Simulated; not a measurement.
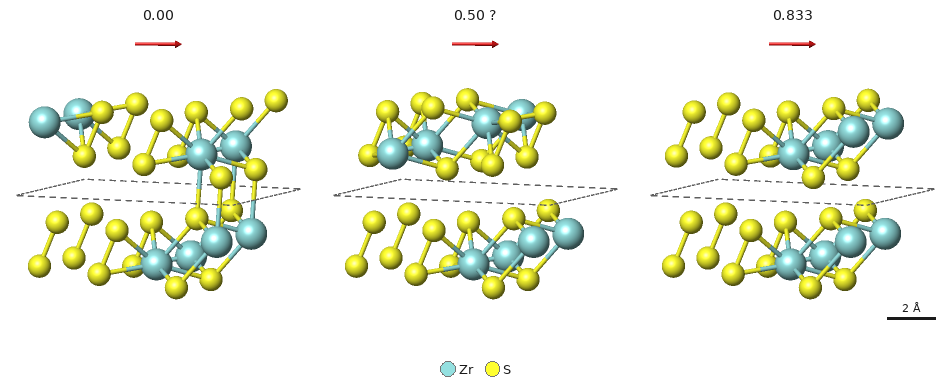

A scan of solid ZrS3 (P2_1/m): the crystal above a cut along the (1 0 −1) plane of the conventional cell (between a plane of S below and one of S above, 1.99 Å apart) is slid rigidly by fractions of an in-plane lattice vector 10.64 Å long (a generalised stacking fault). One cut stands in each cell, which starts 9.5 Å high; nothing is relaxed, and the dashed outline marks the cut, the arrow on top the direction of slip. Style: ball-and-stick. Shown: the layers on both sides of the cut, from the side, nearly along the cut plane.

Level of theory: DFT r2SCAN, scalar-relativistic, plane waves, PAW. Set-up: plane-wave cutoff 500 eV; k-point mesh 7 × 3 × 3; occupations gaussian; smearing width 0.05 eV; no spin polarisation. Energies (free energies at the smearing named) are counted from the relaxed crystal.

```json
{"slip (fraction of the lattice vector)": "0.0000", "γ (mJ/m²)": "0"}
{"slip (fraction of the lattice vector)": "0.0833", "γ (mJ/m²)": "371"}
{"slip (fraction of the lattice vector)": "0.1667", "γ (mJ/m²)": "852"}
{"slip (fraction of the lattice vector)": "0.2500", "γ (mJ/m²)": "844"}
{"slip (fraction of the lattice vector)": "0.3333", "γ (mJ/m²)": "789"}
{"slip (fraction of the lattice vector)": "0.5000", "γ (mJ/m²)": "?"}
{"slip (fraction of the lattice vector)": "0.6667", "γ (mJ/m²)": "852"}
{"slip (fraction of the lattice vector)": "0.8333", "γ (mJ/m²)": "1315"}
```

**Fill in the missing row.**

A straight line between the two neighbours gives 820 mJ/m². A cubic through the four nearest rows (0.2500, 0.3333, 0.6667, 0.8333) gives, with Lagrange weights, (−0.4575)(844) + (1.0003)(789) + (0.6001)(852) + (−0.1430)(1315) = 726 mJ/m². The calculation gives 954 mJ/m², so the cubic is 228 mJ/m² too low and the straight line 134 mJ/m² too low, as the curve bends downwards here. The cubic misses by much of the step between rows, so the curve changes faster here than four points can follow.

The whole profile:

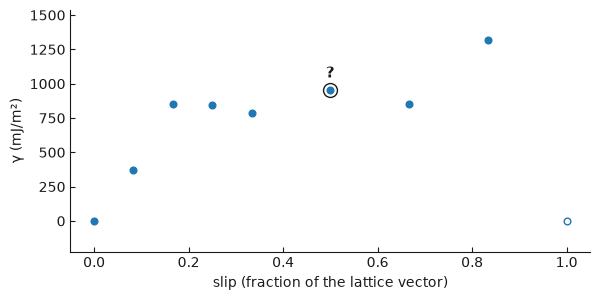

Limits of the set-up: layers or molecules are held without a dispersion correction, so any spacing between them is unreliable.

Run times: 8 of the runs behind this (r2SCAN single point; inputs of 16 atoms) needed 62 s to 2.5 min of wall time each (median 1.8 min), on 2 threads of Intel Xeon at 2.5 GHz (Skylake/Cascade Lake). Launch command: `dft run input.yaml --threads 2 --pin off --max-ram 5120MiB --backend cpu --events-out ev --progress --plain --runs-dir out`. The hosts were shared, and the program was a development build.
